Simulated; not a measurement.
The coordinates of a crystal:

```yaml
crystal:
  lattice:
    - [3.78420, 0.00000, 0.00000]
    - [0.00000, 3.78420, 0.00000]
    - [0.00000, 0.00000, 9.51460]
  atoms:
    - { symbol: Ti, position: [0.00000, 0.00000, 0.00000] }
    - { symbol: Ti, position: [0.00000, 0.50000, 0.25000] }
    - { symbol: O, position: [0.00000, 0.00000, 0.20879] }
    - { symbol: O, position: [0.00000, 0.50000, 0.45879] }
    - { symbol: O, position: [0.00000, 0.50000, 0.04121] }
    - { symbol: O, position: [0.50000, 0.50000, 0.29121] }
    - { symbol: Ti, position: [0.50000, 0.50000, 0.50000] }
    - { symbol: Ti, position: [0.50000, 0.00000, 0.75000] }
    - { symbol: O, position: [0.50000, 0.50000, 0.70879] }
    - { symbol: O, position: [0.50000, 0.00000, 0.95879] }
    - { symbol: O, position: [0.50000, 0.00000, 0.54121] }
    - { symbol: O, position: [0.00000, 0.00000, 0.79121] }
```

**Summarise the structure in words.**

Its composition is TiO2. The lattice is body-centred tetragonal and the space group I4_1/amd (No. 141). In terms of structure types, this is anatase. In the cell are 4 Ti, 8 O, which makes 4 formula units. The neighbours of Ti are six O in a distorted octahedral arrangement at 1.93 to 1.99 Å. O is coordinated by three Ti at 1.93 to 1.99 Å. Not all metal-metal contacts are counted. The bonds build a three-dimensional framework.

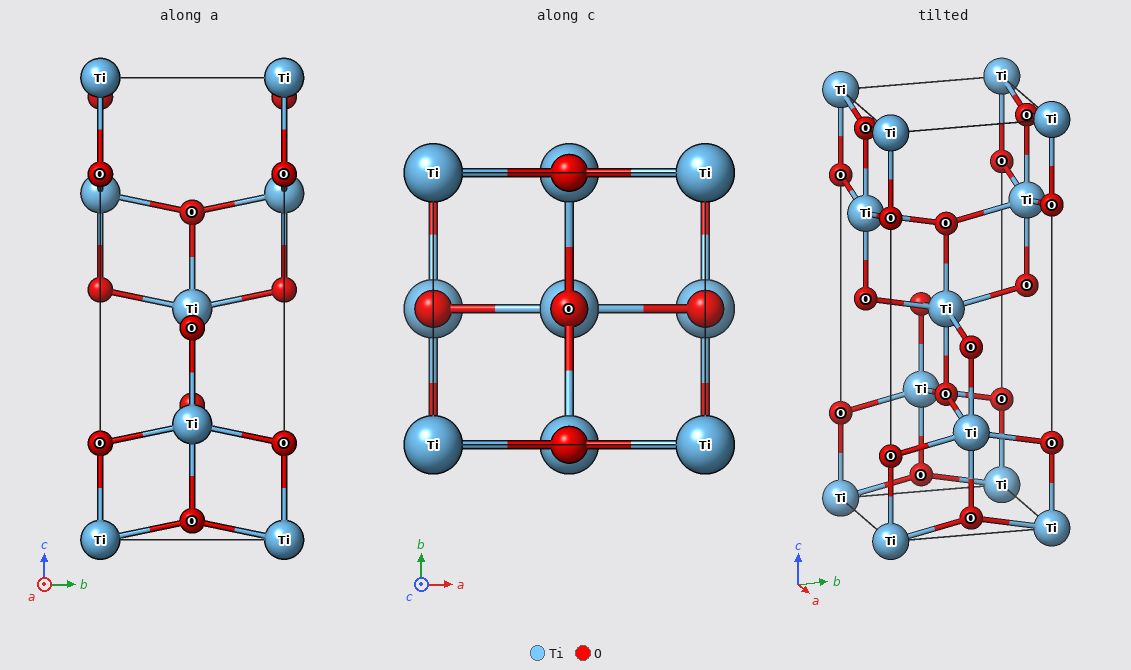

The figure gives a ball-and-stick picture of the atoms, viewed along the a axis, along the c axis and slightly off an axis. The conventional unit cell is outlined; an atom on or near a face, edge or corner is repeated at each equivalent position.

Source of the structure: a measured structure from the Crystallography Open Database. The atoms were relaxed in a fixed cell with DFT PBE, scalar-relativistic, plane waves, PAW.

At this level of theory the cell isn't at rest (compressed, at 5 GPa), so its distances can differ from those at equilibrium, the more so the softer the solid.

Timing: the PBE relaxation behind this (6 atoms in its input) took 31 s on 2 threads of Intel Xeon at 2.7 GHz, with a peak memory of 0.5 GiB. Launch command: `dft run input.yaml --threads 2 --pin off --max-ram 5120MiB --backend cpu --events-out ev --progress --plain --runs-dir out`. The host was shared with other jobs. The program was a development build.
